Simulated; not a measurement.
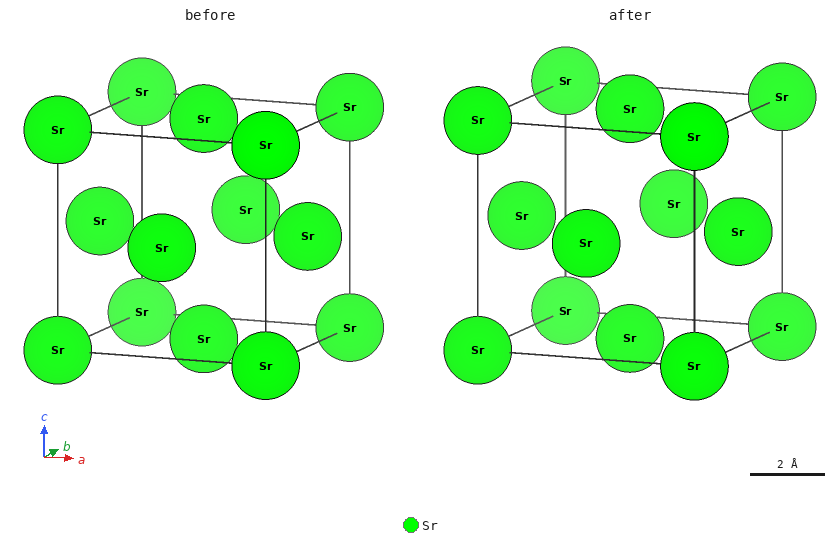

Left: a symmetric starting cell of Sr (made from another compound by putting Sr in place of Ba). Right: the same structure after one change, at the same scale. The picture is a spheres-only view of the conventional cell (4 times the calculation's cell), seen slightly off an axis. Lengths and directions refer to the drawn axes.

These are results of an electronic-structure code, DFT PBE, scalar-relativistic, plane waves, PAW, not measurements. Set-up: plane-wave cutoff 420 eV; k-point mesh 12 × 12 × 12; occupations gaussian; smearing width 0.1 eV; no spin polarisation.

> What was changed?

All lengths are scaled by +4.2 % (volume +13.3 %), the atoms keeping their fractional coordinates. No relaxation follows. The starting cell wasn't computed here and needn't be at equilibrium, so the pressure needn't be due to the change alone.

> What does the change do?

The pressure is −1.4 GPa (not all of it need come from the change, since the unchanged cell can be under pressure at this level too). All forces vanish by symmetry. Near-neighbour distances before and after: Sr–Sr 4.317 → 4.500 Å. The space group stays Fm-3m (No. 225).

Cost: the PBE single point behind this took 8 s of wall time on one thread (processor not recorded). Command: `dft run input.yaml --threads 1 --pin off --max-ram 1331MiB --backend cpu --events-out ev --progress --plain --runs-dir out`. The program was a development build.
